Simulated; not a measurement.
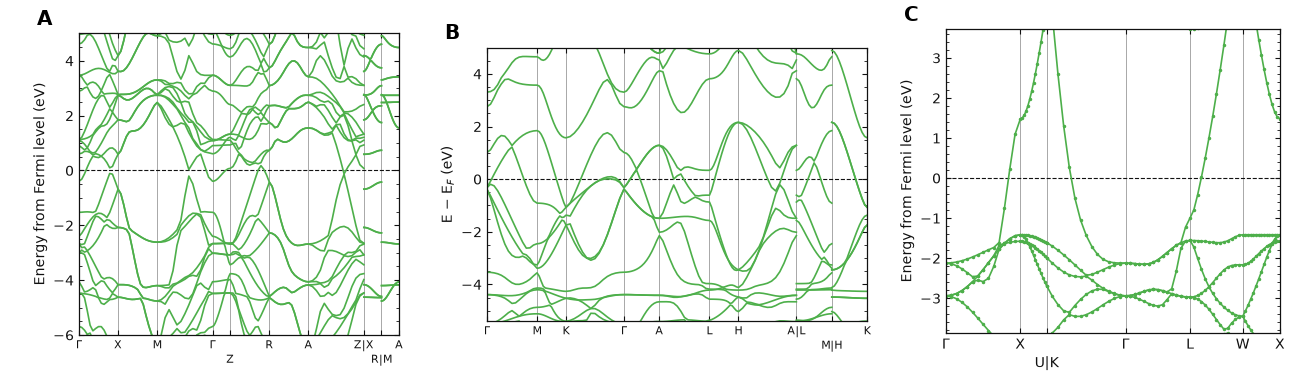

Three computed band structures (energies from the Fermi level, put mid-gap where there is a gap).

**Match each plot to its system.**
1. ZrGeS, space group P4/nmm, 6 atoms in the cell; r2SCAN, the program
2. Te$_{2}$Au, space group P-3m1, 3 atoms in the cell; PBE, the program
3. Cu, space group Fm-3m (No. 225), 1 atom in the cell; PBE, the program

A is 1 (ZrGeS: metal, path Γ–X–M–Γ–Z–R–A–Z|X–R|M–A); B is 2 (Te$_{2}$Au: metal, path Γ–M–K–Γ–A–L–H–A|L–M|H–K); C is 3 (Cu: metal, path Γ–X–U|K–Γ–L–W–X).

Run times: 3 timed runs behind this needed 12 s to 2 min of wall time each, on one thread of Arm Neoverse V1 or Intel Xeon Platinum 8559C (Emerald Rapids). The hosts were shared with other jobs. The program was a development build.
